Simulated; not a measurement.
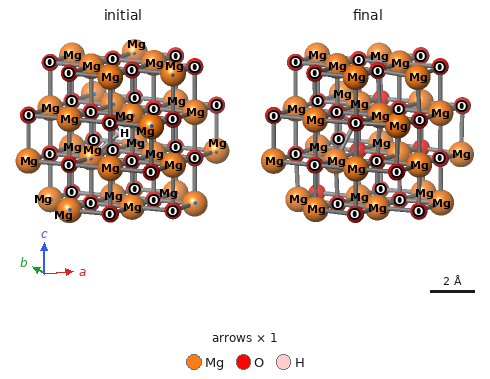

The structure of a defect cell of composition Mg$_{8}$HO$_{8}$ (cell charge +1) before (left) and after (right) a relaxation, at one scale. The blue arrows give the displacements, at their true length.

The picture is a ball-and-stick view of the atoms within 5.0 Å of the atom that moves most (axes of the larger cell on standard axes (2 times the calculation's cell) (origin shifted)), seen slightly off an axis.

Case: H interstitial, charge +1, atoms relaxed.

These are results of DFT PBEsol, scalar-relativistic, plane waves, PAW, not measurements. Settings: plane-wave cutoff 420 eV; k-point mesh 2 × 2 × 2; occupations gaussian; smearing width 0.02 eV; no spin polarisation; atoms relaxed in a fixed cell; force threshold 0.02 eV/Å; at most 60 steps.

> Summarise the run.

After 8 accepted moves (9 points after the start) the energy has fallen by 2.011 eV per cell of the calculation. The largest force component goes from 1.8 to 0.0024 eV/Å. 1 step only repeated the SCF at the same geometry. The atom that moves furthest is the H atom (0.71 Å along [−2 0 1]). Largest moves by element: H 0.71 Å, Mg 0.17 Å, O 0.09 Å. The cell stays as it was. Some distances before and after: H–O 1.749 → 0.989 Å, H–Mg 1.902 → 2.624 Å, Mg–Mg 2.980 → 2.730 Å, Mg–O 2.107 → 2.242 Å. New near contacts form, among them: H–O (1.75 → 0.99 Å). Near contacts open, among them: H–Mg (1.90 → 2.62 Å). Bond angles that change, for instance: Mg–H–Mg 109.4° → 118.2°, Mg–O–Mg 90.0° → 98.6°, Mg–O–Mg 90.0° → 82.7°. The run took 16 s on 4 threads of Oxide Virtual Turin-like Processor (Zen 5) (shared host), peak memory 0.62 GiB.

Limits of the set-up: the periodic images lie only 6.0 Å apart, so the values are limited by the cell's size; the cell is charged, on a uniform background, and energies carry no finite-size correction.
